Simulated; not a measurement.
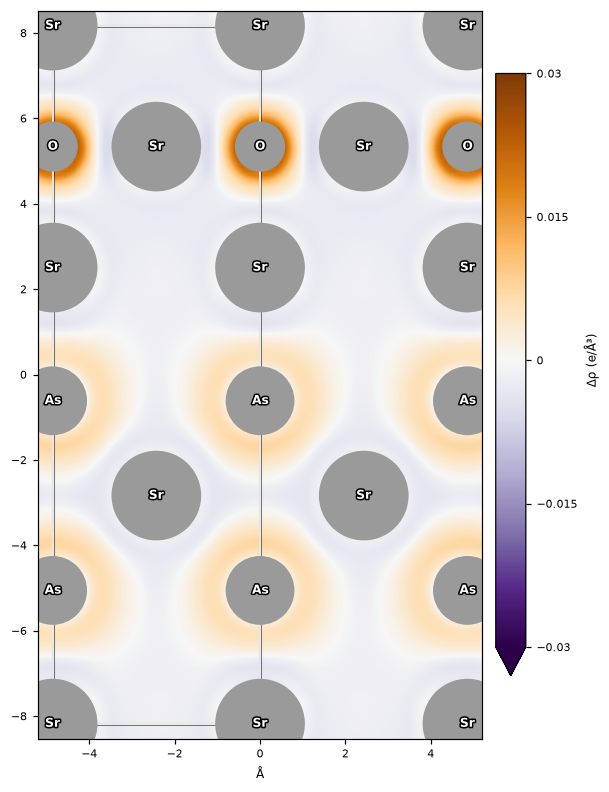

Sr4As2O: difference of two self-consistent densities at the same geometry, ρ(r2SCAN) − ρ(PBE), on the (010) plane of the conventional cell. Grey discs cover the cores, where the PAW densities can't be compared. Cores are masked to 1.0 Å (Sr), 0.8 Å (As) and 0.6 Å (O).

Space group I4/mmm. The cell comes from a database of computed structures, not from a measurement.

Both runs: unnamed code, scalar-relativistic, plane waves and PAW, same cutoff, k-points and PAW files (made with PBE).

Q: How does the change of level move the electrons?

A: Against PBE, and outside the masked cores, the largest gain lies at the edge of the masked core of O, and the largest loss, 0.006 e/Å³, lies 1.2 Å from a strontium nucleus and 1.3 Å from an oxygen one.
Bader charges are Sr +1.36, As −1.98 and O −1.49 e with PBE and Sr +1.43, As −2.09 and O −1.54 e with r2SCAN.
At this volume the pressure is 1 GPa with PBE and 0 GPa with r2SCAN.
The gap on the mesh is 1.18 eV with PBE and 1.56 eV with r2SCAN.

Run times: of two timed runs behind this (inputs of 7 atoms), the shorter took 31 s of wall time and the longer 38 s, on 2 threads of Arm Neoverse V1. The hosts were shared with other jobs. The program was a development build.
